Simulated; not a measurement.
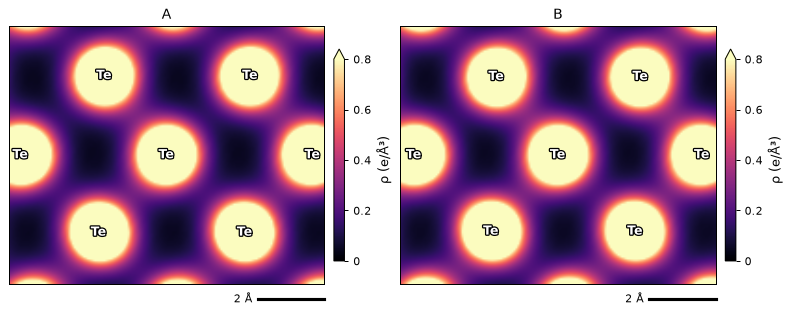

Te. The valence charge density (pseudo) of two cells that differ in size, on the (011̄) plane of each (indices in the axes of the calculation cell), at one length scale and on one colour scale; one has 31.4 and the other 32.7 Å³ an atom.

Theory: Kohn-Sham DFT of a periodic cell, PBEsol, built-in PAW.

In a PAW calculation such maps are meaningful between the atoms, not at the nuclei.

The larger cell:

```
CELL_PARAMETERS angstrom
3.82029 -2.14820 0.00000
3.82029 2.14820 0.00000
-0.09429 0.00000 5.97609
ATOMIC_POSITIONS crystal
Te 0.00000 0.00000 0.00000
Te 0.30945 0.30945 0.33881
Te 0.69055 0.69055 0.66119
```

The smaller cell: a = 4.324 Å, b = 4.324 Å, c = 5.896 Å, α = 90.79°, β = 90.79°, γ = 58.70°.

### Which is the denser cell? Describe the effect of the change.

Panel B is the smaller cell, by 4 % in volume. From the larger cell to the smaller, Te–Te goes from 3.03 to 2.99 Å, and the density at its midpoint from 0.3 to 0.32 e/Å³; the pressure goes from −1.9 to 0.2 GPa.

Cost: of two timed runs behind this (PBEsol single point; inputs of 3 atoms), the shorter took 11 s of wall time and the longer 12 s, on one thread of Intel Xeon at 2.3 GHz. The hosts were shared, so the times are rough. The program was a development build.
